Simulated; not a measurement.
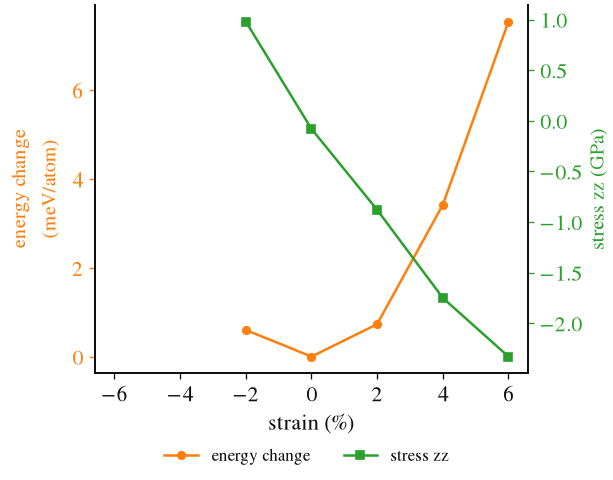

The figure shows the energy change and stress zz against strain for P, space group Cmce (No. 64).

The given structure:
```xyz
8
Lattice="3.3491 0.0000 0.0000 0.0000 9.8956 0.0000 0.0000 0.0000 3.8298" Properties=species:S:1:pos:R:3 pbc="T T T"
P     0.0000    8.7955    3.6117
P     1.6746    8.7955    2.1330
P     1.6746    6.0478    0.2181
P     0.0000    6.0478    1.6968
P     1.6746    3.8477    3.6117
P     0.0000    3.8477    2.1330
P     0.0000    1.1001    0.2181
P     1.6746    1.1001    1.6968
```

How it was computed, with an electronic-structure code: energy, stress and cell of a relaxed crystal along a series of strains, atoms and what the cell freedom names relaxed within the symmetry; stress is positive in compression; plane waves with PAW datasets, Γ-centred k mesh; energies extrapolated to zero smearing. Level: PBEsol with D3(BJ), no spin polarisation.

- wave cutoff: 420 eV
- k mesh: 10×4×10
- occupations: Gaussian
- smearing width: 0.1 eV
- strain kind: stretch along c with a and b held
- cell freedom: cell held, only c stretched

The points at strain −6 % and −4 % are left out of the plot. What values does the calculation give there?

| strain (%) | energy change (meV/atom) | stress zz (GPa) |
| --- | --- | --- |
| −6 | 12.38 | 5.15 |
| −4 | 4.41 | 2.92 |

Wall times with 8 atoms in the input: PBEsol+D3(BJ) single point, 30 s; PBEsol+D3(BJ) relaxation (6 runs), 68 to 92 s each. They ran on one thread of Arm Neoverse V2. Launch command: `dft run input.yaml --threads 1 --pin off --max-ram 2560MiB --backend cpu --events-out ev --progress --plain --runs-dir out`. The times give a sense of scale, and aren't a controlled comparison. The hosts were shared with other jobs. The program was a development build.
